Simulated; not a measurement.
## LiZr4O8 (charge +1): single-point calculation

- system: LiZr4O8 (defect cell, 13 atoms in the cell, total charge +1)
- method: DFT, PBE, plane waves, PAW, PAW set soft_1

The structure derives from an entry of the Crystallography Open Database.

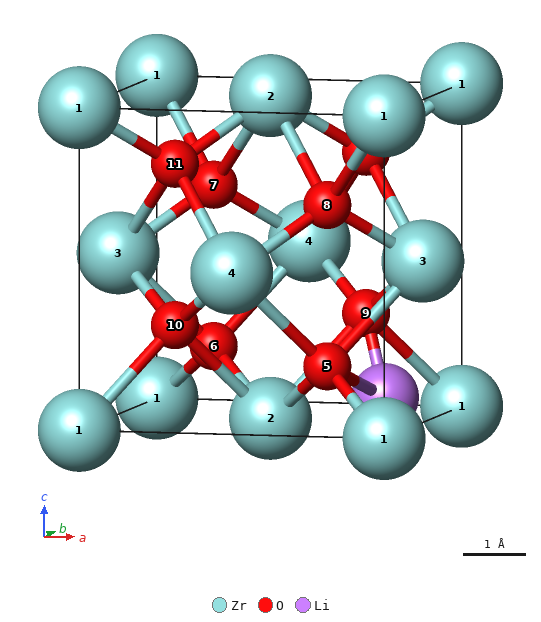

Fig. 1: The structure (ball-and-stick view of the cell of the calculation, seen slightly off an axis; atoms are numbered from 1 in the order of the input).

The input
```yaml
crystal:
  lattice:
    - [3.6208121262, -3.6208121262, 0.0]
    - [3.6208121262, 3.6208121262, 0.0]
    - [0.0, 0.0, 5.2841454214]
  atoms:
    - { symbol: Zr, position: [0.0, 0.0, 0.0] }
    - { symbol: Zr, position: [0.5, 0.5, 0.0] }
    - { symbol: Zr, position: [0.0, 0.5, 0.5] }
    - { symbol: Zr, position: [0.5, 0.0, 0.5] }
    - { symbol: O, position: [0.75, 0.25, 0.1925101008] }
    - { symbol: O, position: [0.25, 0.75, 0.1925101008] }
    - { symbol: O, position: [0.25, 0.75, 0.6925101008] }
    - { symbol: O, position: [0.75, 0.25, 0.6925101008] }
    - { symbol: O, position: [0.75, 0.75, 0.3074898992] }
    - { symbol: O, position: [0.25, 0.25, 0.3074898992] }
    - { symbol: O, position: [0.25, 0.25, 0.8074898992] }
    - { symbol: O, position: [0.75, 0.75, 0.8074898992] }
    - { symbol: Li, position: [0.8333333333, 0.6666666667, 0.0574898992] }
total_charge: 1
basis:
  ecutwfc: 420
kpoints:
  mp_grid: { grid: [4, 4, 4] }
hamiltonian:
  xc: pbe
  pseudopotentials: { kind: paw, paw: { folder: soft_1 } }
scf:
  occupations: { method: gaussian, width: 0.05 }
  max_iter: "yes please"
output:
  forces: true
  eigenvalues: true
  stress: true
```

Command:
```bash
dft run input.yaml --threads 4 --pin off --max-ram 8192MiB --backend cpu --events-out ev --progress --plain --runs-dir out
```

Output
```
Error: YAML parse error: error: line 30 column 13: invalid u64
  --> <input>:30:13
   |
28 | scf:
29 |   occupations: { method: gaussian, width: 0.05 }
30 |   max_iter: "yes please"
   |             ^ invalid u64
31 | output:
32 |   forces: true
   |
```

What the run reported

```json
{"quantity": "outcome", "value": "refused by the program"}
{"quantity": "hardware", "value": "4 threads of Intel Xeon (Granite Rapids), 32 GiB of memory available, shared host"}
```

Diagnosis

This input holds a deliberate fault: a value of the wrong type. The program refused the input: “YAML parse error: error: line 30 column 13: invalid u64 --> <input>:30:13 | 28 | scf: 29 | occupations: { method: gaussian, width: 0.05 } 30 | max_iter: "yes please" | ^ invalid u64 31 | output: 32 | forces: true |”

Time and hardware: the run behind this (13 atoms in its input) lasted 0.02 s of wall time on 4 threads of Intel Xeon 6975P-C (Granite Rapids). The machine was shared, and the program was a development build.
